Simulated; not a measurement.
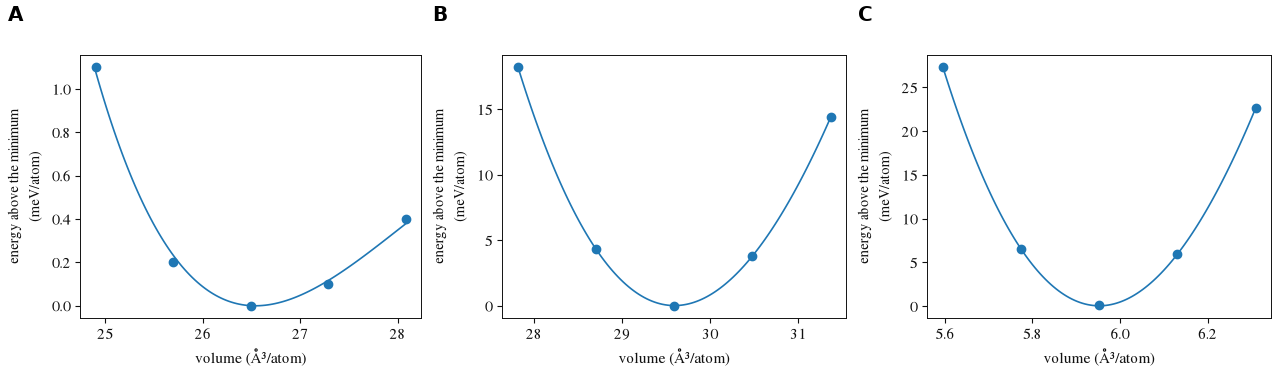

Each panel shows the energy above the minimum against volume for one of these solids: BN, F-43m (No. 216); InAs, F-43m (No. 216); ZrS₂, P-3m1 (No. 164).

Computed with an electronic-structure code: third-order Birch-Murnaghan fit to density functional energies at scaled volumes of the given relaxed cell, shape and atoms relaxed at each volume (as far as symmetry leaves them free); energies count from the fitted minimum; plane waves with PAW datasets, Γ-centred k mesh. Level: PBE, no spin polarisation.

Match the panels to the solids.

Answer. A is ZrS₂ (energy above the minimum from 0.0 meV/atom to 1.1 meV/atom, V0 26.54 Å³/atom, B0 2.22 GPa); B is InAs (energy above the minimum from 0.0 meV/atom to 18.2 meV/atom, V0 29.6 Å³/atom, B0 48.4 GPa); C is BN (energy above the minimum from 0.1 meV/atom to 27.3 meV/atom, V0 5.953 Å³/atom, B0 370 GPa).

For InAs, limits of the calculation: the gap is small or closes, and spin-orbit coupling could change it.

For ZrS₂, limits of the calculation: pressure derivative unusual; weakly bound, no dispersion correction.

Time and hardware: 15 of the runs behind this (inputs of 2 to 3 atoms) took 0.98 to 17 s of wall time each (median 4 s), on 1 to 4 threads of various AMD EPYC, Arm Neoverse and Intel Xeon processors. The hosts were shared, and the program was a development build.
